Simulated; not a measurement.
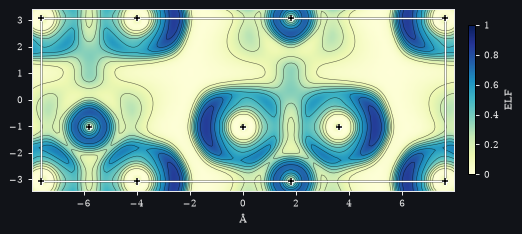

The ELF on a plane through atoms (crosses mark nuclei in the plane).

Level of theory: DFT r2SCAN, scalar-relativistic, plane waves, PAW.

Candidates:
A. Te2Mo, a = 3.56 Å, b = 3.56 Å, c = 15.21 Å, α = 90.00°, β = 90.00°, γ = 120.00°. Space group P6₃/mmc; a structure taken from a database or generated by program, which may or may not match a known phase; computed without spin polarisation.
B. Ga3SbAs2, a = 4.18 Å, b = 4.18 Å, c = 10.24 Å, α = 90.00°, β = 90.00°, γ = 120.00°. Space group P3m1; a structure taken from a database or generated by program, which may or may not match a known phase; computed pressure about −2 GPa in this cell.

### Which candidate gave the map?

Candidate A: Te2Mo on the (110) plane of the conventional cell, which holds Te and Mo. Te–Mo (2.74 Å): the ELF peaks at about 0.65 in the valence shell of Te, 1.2 Å from its nucleus, and is about 0.60 at the midpoint.

Timing: of two timed runs behind this (r2SCAN single point; inputs of 6 atoms), the shorter took 3.2 min of wall time and the longer 8.6 min, on one thread of Arm Neoverse V1. The hosts were shared with other jobs. The program was a development build.
